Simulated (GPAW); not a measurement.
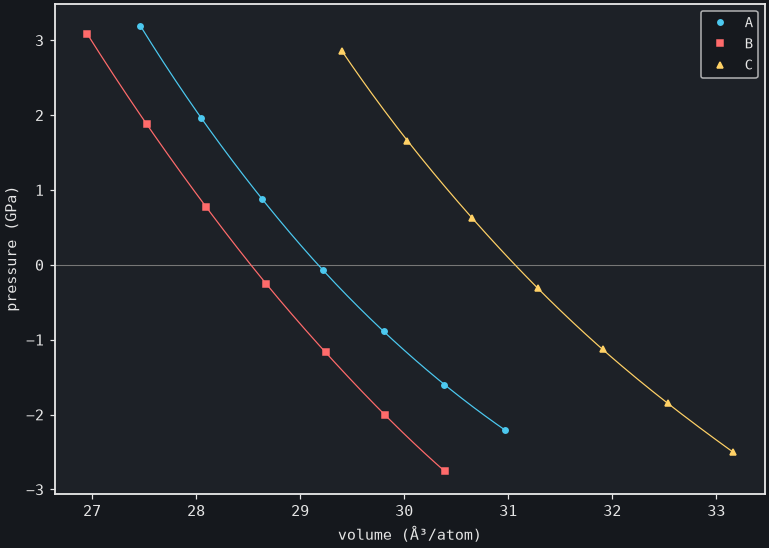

The plot gives the computed pressure against volume, with one curve for each compound, for InTe, PbSe and SnTe (all in space group Fm-3m (No. 225)). The labels are replaced by letters.

Computed with GPAW 26.7.0: PAW DFT in plane waves, on a grid or in atomic orbitals, no spin polarisation; energies at scaled volumes of the given cell, shape and fractions fixed, counted from the fit's minimum, third-order Birch-Murnaghan fit. Level: AM05.

- k mesh: 6×6×6
- occupations: Fermi–Dirac
- smearing width: 0.05 eV
- potentials: PAW data sets made by gpaw setup for the functional
- wave cutoff: 600 eV

> Which letter stands for which compound?

A: InTe; B: PbSe; C: SnTe.

Keep in mind: spin-orbit coupling left out, heavy elements (PbSe).

Cost: 3 timed runs behind this (AM05 equation of state; inputs of 2 atoms) took 61 s to 2.6 min of wall time each, on one thread of various AMD EPYC and Arm Neoverse processors. The hosts were shared with other jobs.
